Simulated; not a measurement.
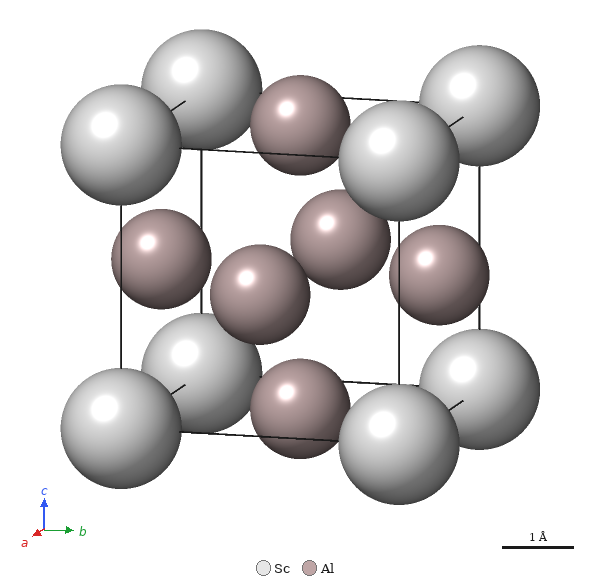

View slightly off an axis, drawn as a spheres-only model. Atoms at the boundary of the conventional unit cell (the box) are drawn once for each face, edge or corner they touch.

ScAl3, Cu₃Au (L1₂) type, space group Pm-3m (No. 221), a = 4.105 Å, b = 4.105 Å, c = 4.105 Å, α = 90.00°, β = 90.00°, γ = 90.00°. The cell started as a structure listed in the Materials Project. Earlier steps of the study may have refined or changed the cell and positions. A calculation with the program used it as input.

This one geometry was computed with an electronic-structure code (DFT, plane waves, PAW) at three levels of theory: r2SCAN, PBE and PBEsol.

### Which level gives the highest pressure at this volume, and what does that say about its equilibrium volume?

Highest: PBE (0.0 GPa), which points to the largest equilibrium volume. Lowest, with the smallest volume: PBEsol (-2.2 GPa). Levels within 0.5 GPa of each other can't be told apart.

### How does the band gap change with the level of theory?

All levels give a metal.

### Collect the results in a table.

| level | cutoff (eV) | k-mesh of the run's cell | gap (eV) | pressure (GPa) |
| --- | --- | --- | --- | --- |
| r2SCAN | 500 | 10×10×10 | metal | -1.3 |
| PBE | 420 | 10×10×10 | metal | 0.0 |
| PBEsol | 420 | 10×10×10 | metal | -2.2 |

Gaps are taken on the k-mesh or band path of each run.

Wall time of the runs with 4 atoms in the input: PBE single point, 16 s; PBEsol single point, 27 s; r2SCAN single point, 42 s. They ran on one thread of Intel Xeon 6975P-C (Granite Rapids). The times give a sense of scale, and aren't a controlled comparison. The hosts were shared, so the times are rough. The program was a development build.
